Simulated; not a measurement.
TaS2. A set of calculations on one system.

Space group R3m. The cell comes from a database of computed structures, not from a measurement.

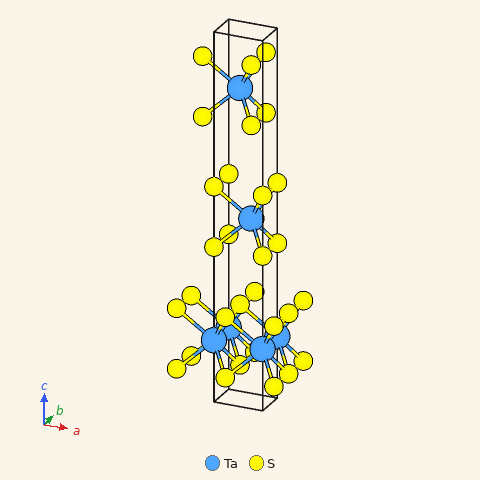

The conventional cell.

```
Ta S
1.0
    -1.66881    2.89047    0.00000
     3.33763    0.00000    0.00000
     0.00000    0.00000  -18.98524
Ta S
3 6
Cartesian
  1.6688 0.9635 -15.8227
  0.0000 1.9270 -9.4941
  0.0000 0.0000 -3.1658
  0.0000 1.9270 -17.3742
  0.0000 0.0000 -11.0458
  1.6688 0.9635 -4.7173
  0.0000 1.9270 -14.2727
  0.0000 0.0000 -7.9444
  1.6688 0.9635 -1.6158
```

All numbers below come from DFT PBE, scalar-relativistic, plane waves, PAW.

Core electrons are frozen (PAW), so the maps are meaningful between the atoms, not at the nuclei.

### 1. Bonding charge

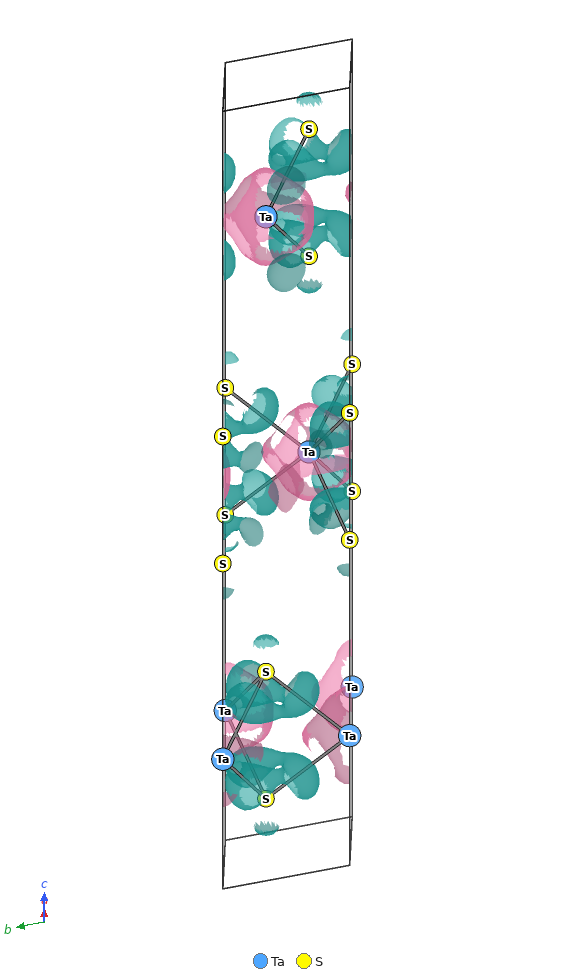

Density of the crystal less the sum of free-atom densities: teal surfaces at +0.06 and pink ones at −0.06 e/Å³, in the conventional cell seen at an oblique angle (the regions close to the nuclei are left out). Cores are masked to 1.0 Å (Ta) and 0.7 Å (S).

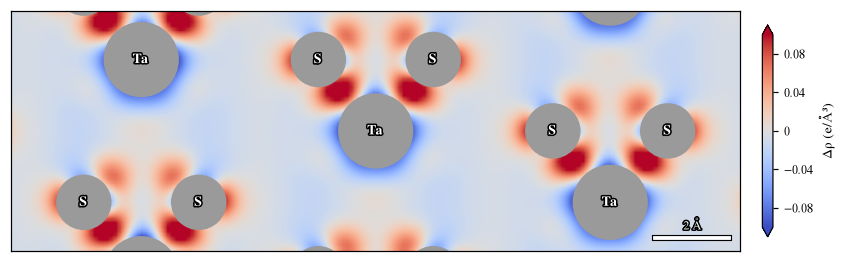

Second picture: a map on the (110) plane of the conventional cell, with grey discs over the atomic cores.

**Read the map: where is density gained and where lost?**

S–Ta (2.47 Å): Δρ is +0.1 e/Å³ at the midpoint.
Ta–Ta (3.34 Å): Δρ is +0.006 e/Å³ at the midpoint (this contact isn't in the plane drawn).
Over the whole cell, outside the masked cores, the largest gain, 0.14 e/Å³, lies 0.9 Å from a sulfur nucleus and 1.5 Å from a tantalum one, and the largest loss lies at the edge of the masked core of Ta.
In all about 0.23 e an atom is rearranged against the free atoms.
Bader charges: Ta +1.77 and S −0.88 e.

### 2. One group of states

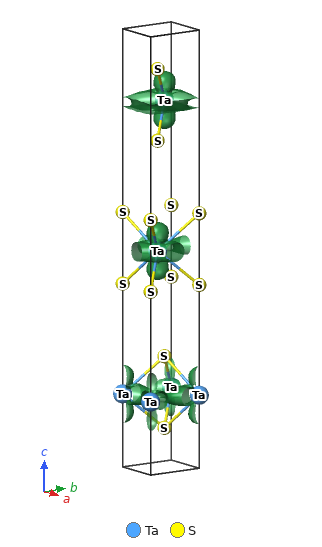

Density of the Kohn–Sham states from −0.25 to +0.25 eV about the Fermi level (the states at the Fermi level), scaled to one electron a cell: green surface at 0.05 1/Å³, in the conventional cell seen slightly off an axis.

**What is the character of these states?**

Löwdin projections on the PAW files' atomic orbitals give Ta 5d (75 %) and S 3p (20 %). In space (atomic cells sized by Bader volumes) the density divides as S about 50 % and Ta about 50 %. The two measures disagree here: the projection uses a minimal set of atomic orbitals, while the spatial cells share out diffuse density by volume.

### 3. Change of volume

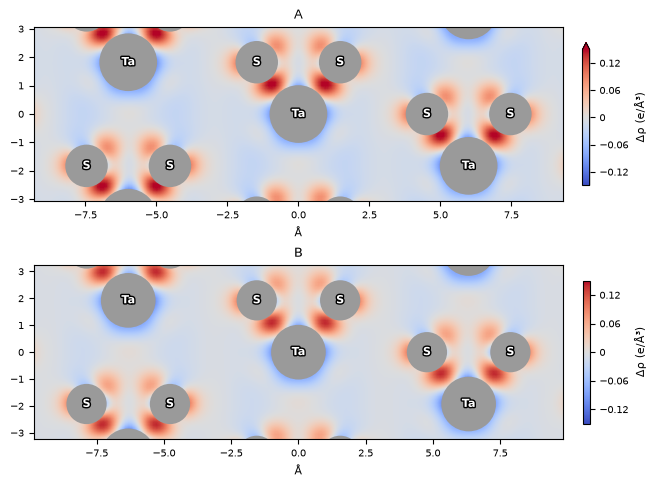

TaS2: deformation density on the (110) plane of the conventional cell at two volumes, with the same fractional coordinates and one colour scale. Grey discs cover the cores.

**How do the two volumes compare, and how does the bonding charge respond?**

B is the larger cell: A has 85 % of the volume of B.
- The pressure is 1 GPa in B and 31 GPa in A.
- Bader charges in B: Ta +1.77 and S −0.88 e; in A: Ta +1.73 and S −0.86 e.
- The rearranged charge is 0.23 e an atom in B and 0.23 e in A.
- The scaled cell isn't relaxed: forces reach 3.3 eV/Å.

### 4. Putting it together

Charge passes from Ta (Pauling electronegativity 1.50) to S (2.58), the direction that the scale predicts; the Bader charges fall short of whole formal charges, as they usually do. The two pressures give a mean stiffness −ΔP/Δln V of about 180 GPa over this range, with the atoms held at their fractional positions.

Run times: 51 s (base cell), 22 s (state densities) and 52 s (scaled cell), on 1 thread of Arm Neoverse V1, on a shared host.
